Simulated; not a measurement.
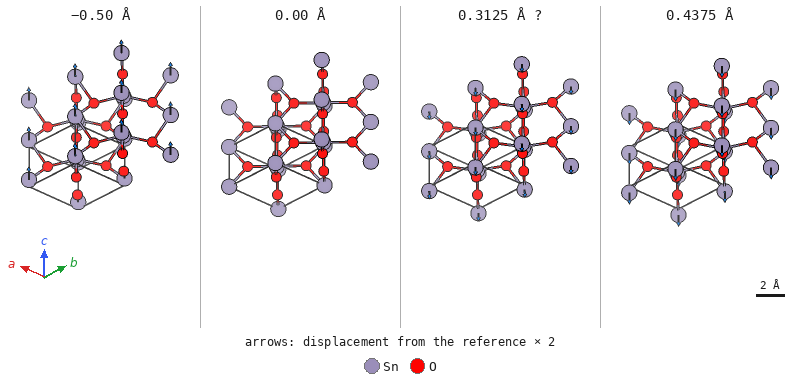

Crystalline SnO2 (Pnnm): the whole Sn sublattice is shifted rigidly, towards the nearest copy of atom 3 (O) at 2.089 Å, all else fixed. The picture is a ball-and-stick view of the cell of the calculation, repeated 1 × 2 × 2 with one cell outlined, seen from a free direction. Blue arrows: displacements from the reference.

These are results of DFT PBE, scalar-relativistic, plane waves, PAW, not measurements. Set-up: plane-wave cutoff 420 eV; k-point mesh 6 × 6 × 8; occupations gaussian; smearing width 0.05 eV; no spin polarisation. Energies (free energies at the smearing named) are counted from the relaxed crystal.

```tsv
displacement (Å)	energy change (eV/cell)
−0.5000	5.36
−0.2500	1.04
0.0000	0.00
0.0625	0.06
0.1250	0.24
0.1875	0.56
0.3125	?
0.3750	2.60
0.4375	3.79
```

> One row is withheld. What is its energy?

A straight line between the two neighbours gives 1.92 eV/cell. A cubic through the four nearest rows (0.1250, 0.1875, 0.3750, 0.4375) gives, with Lagrange weights, (−0.2000)(0.24) + (0.5000)(0.56) + (1.0000)(2.60) + (−0.3000)(3.79) = 1.70 eV/cell. The calculation gives 1.70 eV/cell, so the cubic is right to the digits shown and the straight line 0.22 eV/cell too high, as the curve bends upwards here.

The whole profile:

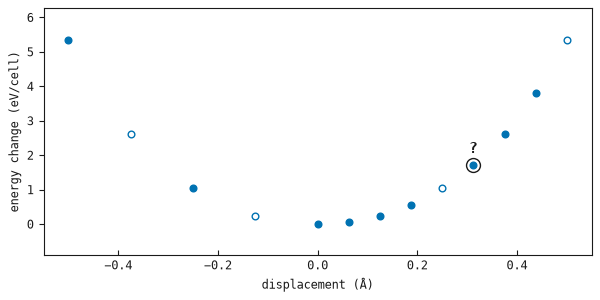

Run times: 9 of the runs behind this (PBE single point; inputs of 6 atoms) needed 14 to 36 s of wall time each (median 34 s), on one thread of Arm Neoverse V2. Launch command: `dft run input.yaml --threads 1 --pin off --max-ram 2560MiB --backend cpu --events-out ev --progress --plain --runs-dir out`. The hosts were shared with other jobs. The program was a development build.
